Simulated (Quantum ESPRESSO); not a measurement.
# Bi2Se3: 7 runs along one coordinate

System: Bi2Se3 (R-3m, 5 atoms in the cell).
Method: Kohn-Sham DFT of a periodic cell, PBE, SSSP 1.3 efficiency PBE, no spin polarisation (Quantum ESPRESSO 7.5).

The 7 runs differ only in the geometry, by an even scaling of the cell at fixed fractional positions. The structure derives from an entry of the Crystallography Open Database.

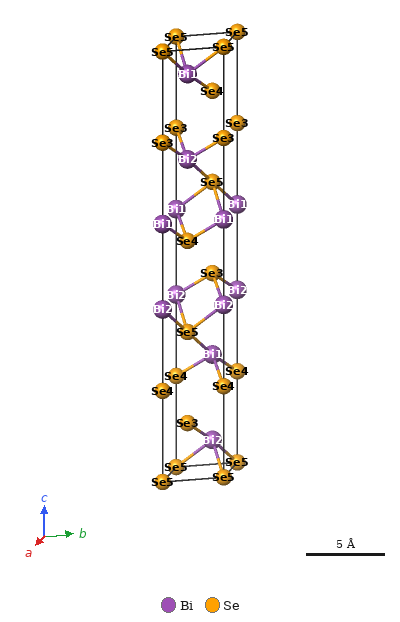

Figure 1. The structure of run 4 (ball-and-stick view of the cell 3 times as large as that of the calculation, set on its symmetry axes, seen slightly off an axis; atoms are numbered from 1 in the order of the input).

## Input of run 4
```
&CONTROL
  calculation = 'scf'
  prefix = 'pwscf'
  outdir = './tmp'
  pseudo_dir = './pseudo'
  tprnfor = .true.
  tstress = .true.
  disk_io = 'nowf'
/
&SYSTEM
  ibrav = 0
  nat = 5
  ntyp = 2
  ecutwfc = 55
  ecutrho = 440
  nbnd = 33
  occupations = 'smearing'
  smearing = 'fd'
  degauss = 0.00367493
/
&ELECTRONS
  conv_thr = 1d-09
  electron_maxstep = 120
  mixing_beta = 0.5
/
ATOMIC_SPECIES
Bi   208.9804 Bi_pbe_v1.uspp.F.UPF
Se    78.9710 Se_pbe_v1.uspp.F.UPF
CELL_PARAMETERS angstrom
   2.0715000000    1.1959810826    9.5453333333
  -2.0715000000    1.1959810826    9.5453333333
   0.0000000000   -2.3919621653    9.5453333333
ATOMIC_POSITIONS crystal
Bi     0.5992000000    0.5992000000    0.5992000000
Bi     0.4008000000    0.4008000000    0.4008000000
Se     0.7883000000    0.7883000000    0.7883000000
Se     0.2117000000    0.2117000000    0.2117000000
Se     0.0000000000    0.0000000000    0.0000000000
K_POINTS automatic
7 7 7 0 0 0
```

Command:
```bash
OMP_NUM_THREADS=1 mpirun -n 2 pw.x -nk 2 -in pw.in > pw.out
```

Run 2 differs from it as follows:
```diff
-   2.0715000000    1.1959810826    9.5453333333
-  -2.0715000000    1.1959810826    9.5453333333
-   0.0000000000   -2.3919621653    9.5453333333
+   2.0435033248    1.1798171946    9.4163265280
+  -2.0435033248    1.1798171946    9.4163265280
+   0.0000000000   -2.3596343894    9.4163265280
```

## Results, with one run withheld

```tsv
run	volume per atom (Å³)	free energy per atom, from the lowest run given (meV)	pressure (GPa)	gap on the mesh (eV)
1	26.675	59.36	7.22	0.16
2	27.243	?	?	?
3	27.810	20.06	3.86	0.20
4	28.378	8.73	2.43	0.22
5	28.946	2.21	1.15	0.23
6	29.513	0.00	−0.01	0.25
7	30.081	1.69	−1.05	0.26
```

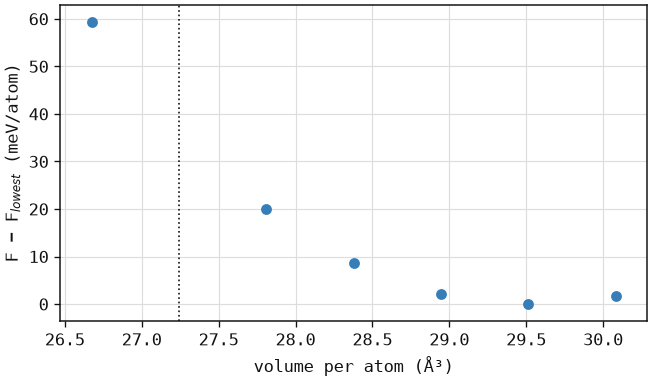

Figure 2. Free energy per atom of the runs given; the dotted line marks run 2.

Estimate the energy of run 2 from the others.

A cubic polynomial in V^(−2/3) (the Birch–Murnaghan form), fitted to the 6 runs given, misses them by at most 0.01 meV per atom. With x = V^(−2/3) − 0.10710 Å⁻², it reads F = 6.5204 + 5323.8 x + 1.0933e+06 x² + 2.6363e+06 x³ (meV per atom). At run 2 it gives 36.72 meV per atom, and the run itself gives 36.74. The slope of the fit gives a pressure −dF/dV of 5.52 GPa there, and the run prints 5.45 GPa. The two needn't agree exactly: the fit is approximate, and the printed stress is taken on a finite basis. The fit has its minimum at 29.541 Å³ per atom, where V d²F/dV² gives 56.7 GPa. Cell shape and fractional positions are held, so this is the stiffness under even scaling; the relaxed bulk modulus wasn't computed and can be far lower in a crystal of layers, chains or molecules like this one. The gap on the mesh goes, without turning, from 0.16 eV in run 1 to 0.26 eV in run 7; run 2 has 0.18 eV. These are gaps of this functional on this mesh, which can miss the band edges; they aren't the measured gap.

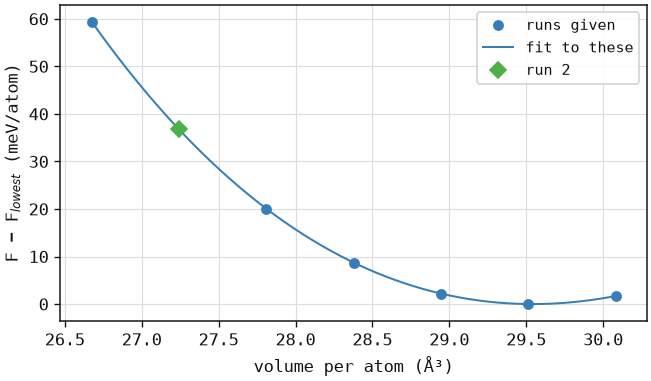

Figure 3. The fit and the withheld run.

## Some lines of the output (run 2)
```
[...]
     total energy              =    -501.35319316 Ry
     total energy              =    -501.38318575 Ry
     total energy              =    -501.48127926 Ry
     total energy              =    -501.48276424 Ry
     total energy              =    -501.48284616 Ry
     total energy              =    -501.48288726 Ry
     total energy              =    -501.48288951 Ry
     total energy              =    -501.48288959 Ry
     total energy              =    -501.48288960 Ry
     the Fermi energy is     8.6384 ev
!    total energy              =    -501.48288960 Ry
     The total energy is F=E-TS. E is the sum of the following terms:
     Computing stress (Cartesian axis) and pressure
          total   stress  (Ry/bohr**3)                   (kbar)     P=       54.51
```

Notes on the run: negative rho. Spin–orbit coupling is left out, which matters for Bi.

Timing: 7 timed runs behind this (PBE single point; inputs of 5 atoms) took 4.1 to 4.4 min of wall time each (median 4.2 min), on 2 MPI ranks of Intel Xeon 6975P-C (Granite Rapids). The hosts were shared with other jobs.
